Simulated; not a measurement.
## PtTe₂: 6 runs along one coordinate

System: PtTe₂ (P-3m1, 3 atoms in the cell).
Method: DFT PBEsol, scalar-relativistic, plane waves, PAW, no spin polarisation.

The 6 runs differ only in the geometry, by a shift of atoms along one path in a fixed cell. The shift s is measured from run 4: Te1 moves along the Cartesian direction (0.00, 0.00, 1.00), and Te2 with it in fixed proportion. The structure derives from an entry of the Crystallography Open Database.

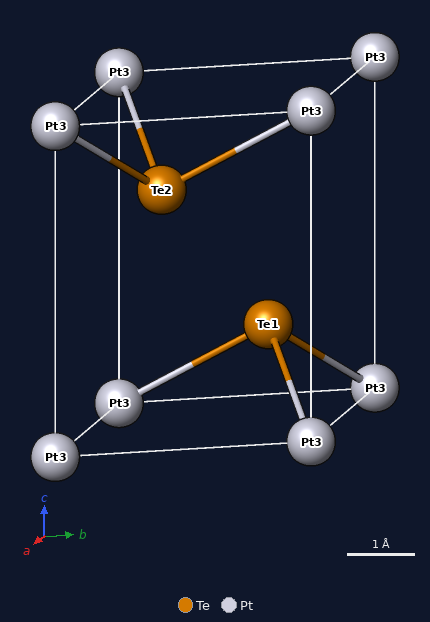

Figure 1. The structure of run 4 (ball-and-stick view of the cell of the calculation, seen slightly off an axis; atoms are numbered from 1 in the order of the input).

### Input of run 4
```yaml
crystal:
  lattice:
    - [4.0083186401, 0.0, 0.0]
    - [-2.00415932, 3.4713057688, 0.0]
    - [0.0, 0.0, 5.0913822628]
  atoms:
    - { symbol: Te, position: [0.3333333333, 0.6666666667, 0.262027149] }
    - { symbol: Te, position: [0.6666666667, 0.3333333333, 0.737972851] }
    - { symbol: Pt, position: [0.0, 0.0, 0.0] }
basis:
  ecutwfc: 420
kpoints:
  mp_grid: { grid: [12, 12, 8] }
hamiltonian:
  xc: pbesol
scf:
  occupations: { method: gaussian, width: 0.15 }
output:
  forces: true
  stress: true
  eigenvalues: true
```

Command:
```bash
dft run input.yaml --threads 1 --pin off --max-ram 2048MiB --backend cpu --events-out ev --progress --plain --runs-dir out
```

Run 5 differs from it as follows:
```diff
-    - { symbol: Te, position: [0.3333333333, 0.6666666667, 0.262027149] }
-    - { symbol: Te, position: [0.6666666667, 0.3333333333, 0.737972851] }
+    - { symbol: Te, position: [0.3333333333, 0.6666666667, 0.2829909486] }
+    - { symbol: Te, position: [0.6666666667, 0.3333333333, 0.7170090514] }
```

### Results, with one run withheld

| run | shift s of Te1 (Å) | free energy per atom, from the lowest run given (meV) | pressure (GPa) | force along the path (eV/Å) |
| --- | --- | --- | --- | --- |
| 1 | −0.3201 | 526.96 | 25.73 | 9.396 |
| 2 | −0.2134 | 245.41 | 16.77 | 6.530 |
| 3 | −0.1067 | 68.68 | 9.07 | 3.418 |
| 4 | 0.0000 | 0.00 | 3.16 | 0.541 |
| 5 | 0.1067 | ? | ? | ? |
| 6 | 0.3201 | 319.01 | −1.93 | −6.709 |

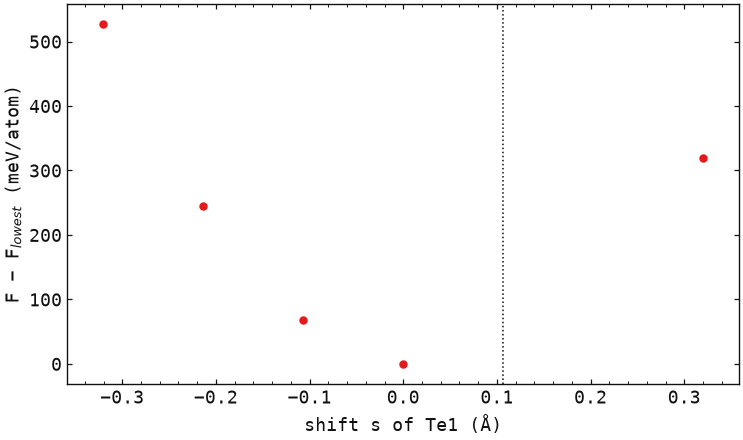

Figure 2. Free energy per atom of the runs given; the dotted line marks run 5.

Estimate the energy of run 5 from the others.

A cubic polynomial in the coordinate, fitted to the 5 runs given, misses them by at most 1.83 meV per atom. With x = s + 0.0640, it reads F = 30.154 − 757.59 x + 4345.9 x² − 1081.2 x³ (meV per atom). At run 5 it gives 22.09 meV per atom, and the run itself gives 24.13. The slope of the fit gives a force −dF/ds of −1.895 eV/Å along the path (summed over the atoms that move), and the printed forces give −1.824 eV/Å. The fit has its minimum at s = 0.0262 Å.

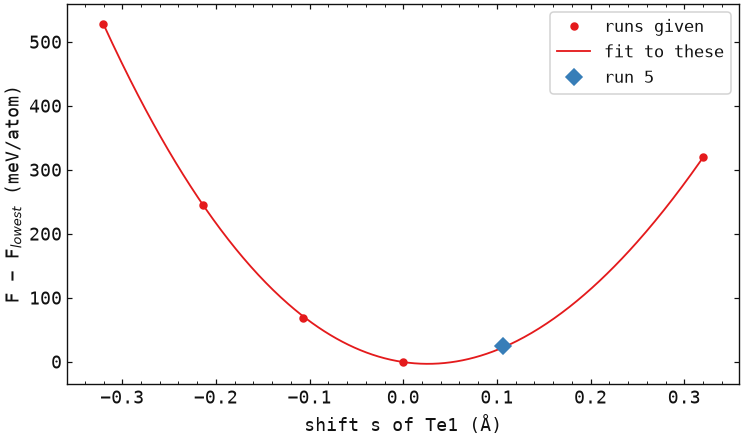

Figure 3. The fit and the withheld run.

### Output, shortened to warnings, some set-up lines, iterations and results (run 5)
```
Basis set: ecut = 420 eV, 1397 PW (Γ), exchange–correlation on 54×54×72 points (8 copies of the dense FFT grid, shifted against one another)
Symmetry: 12 space group operations
k-points: 131 of 1152
Initial density: superposition of atomic densities (neutral atoms: chi_scale 0, normalization atom), corrected by the library's trained network
[...]
SCF iter   1: F=—  HF=-26187.995108 eV  |F-HF|=—  |Δ(HF+E_count)|=         —  Δρ=5.14e-3  dr2=2.14e-2  ethr=1.77e-3  ⟨swp⟩=5.9  Hψ=16330  notcnv=0
SCF iter   2: F=—  HF=-26187.990067 eV  |F-HF|=—  |Δ(HF+E_count)|=   5.04e-3  Δρ=1.71e-3  dr2=2.28e-3  ethr=4.28e-5  ⟨swp⟩=2.2  Hψ=6647  notcnv=0
SCF iter   3: F=—  HF=-26187.989713 eV  |F-HF|=—  |Δ(HF+E_count)|=   3.54e-4  Δρ=8.03e-4  dr2=6.87e-4  ethr=4.56e-6  ⟨swp⟩=2.5  Hψ=6534  notcnv=0
SCF iter   4: F=—  HF=-26187.989617 eV  |F-HF|=—  |Δ(HF+E_count)|=   9.58e-5  Δρ=1.91e-4  dr2=6.72e-5  ethr=1.37e-6  ⟨swp⟩=2.1  Hψ=5083  notcnv=0
SCF iter   5: F=—  HF=-26187.989610 eV  |F-HF|=—  |Δ(HF+E_count)|=   7.30e-6  Δρ=7.54e-5  dr2=4.60e-6  ethr=1.34e-7  ⟨swp⟩=2.0  Hψ=5107  notcnv=0
SCF iter   6: F=—  HF=-26187.989610 eV  |F-HF|=—  |Δ(HF+E_count)|=   4.29e-8  Δρ=1.86e-5  dr2=2.69e-7  ethr=9.19e-9  ⟨swp⟩=2.0  Hψ=5087  notcnv=0
SCF iter   7: F=-26187.989610 eV  HF=-26187.989610 eV  |F-HF|=1.19e-9  |Δ(HF+E_count)|=   5.04e-8  Δρ=3.69e-6  dr2=1.40e-8  ethr=2.00e-10  ⟨swp⟩=7.7  Hψ=16782  notcnv=0
SCF 1 converged in 7 iterations: F = -26187.989610 eV  dr2 = 1.40e-8
SCF converged after 7 iterations
Free energy (F): -26187.989610 eV
Harris-Foulkes:  -26187.989610 eV  (|F-HF|=1.19e-9)
Internal energy: -26187.975249 eV  (E = F + TS)
E sigma→0 (E₀):  -26187.982430 eV
Entropy (-TS):   -0.014360 eV (-4.787 meV/atom)
Fermi energy:    14.196684 eV
--- Per-component energies (eV) ---
  E_band       = -670.912581
  E_kinetic    = 1002.234481
  E_local      = -4173.316880  (includes V_loc(G=0)·N_el)
  E_nonlocal   = -412.960500
  E_hartree    = 2239.467344
  E_xc         = -508.679671
  E_vxc        = -512.913521  (∫ρ·V_xc dr)
  E_paw        = -18486.557897  (= ΣΔE_a)
  E_vpaw       = -1052.889989  (= ΣTr[D̂ρ^β])
  E_aug_tail   = -0.000119  (compensation charges beyond the density's cutoff)
  E_ewald      = -5849.198620
  E_core_change = 1.036612  (= ΣΔE_core)
  E_smearing   = -0.014360  (= −TS)
  E_closure    = -0.000000  (closes the sum)
  Σ components = -26187.989610   (vs F -26187.989610, Δ=0.00e0)
--- Forces (eV/Å), atoms counted from 1 ---
  atom   1  Te    -0.00000000     0.00000000    -0.91178646
  atom   2  Te     0.00000000    -0.00000000     0.91178646
  atom   3  Pt    -0.00000000     0.00000000     0.00000000
  max |Σ_I F_I| component: 4.73e-30 eV/Å
--- Stress (GPa, compression-positive) ---
       -0.385795      -0.000000      -0.000000
       -0.000000      -0.385795       0.000000
       -0.000000      -0.000000      -1.591505
  P = ⅓ Tr σ = -0.7877 GPa (-7.877 kbar)
```

Notes: Spin–orbit coupling is left out, which matters for Pt.

Cost: 6 timed runs behind this (PBEsol single point; inputs of 3 atoms) needed 11 s of wall time each, on one thread of Arm Neoverse V2. The hosts were shared, and the program was a development build.
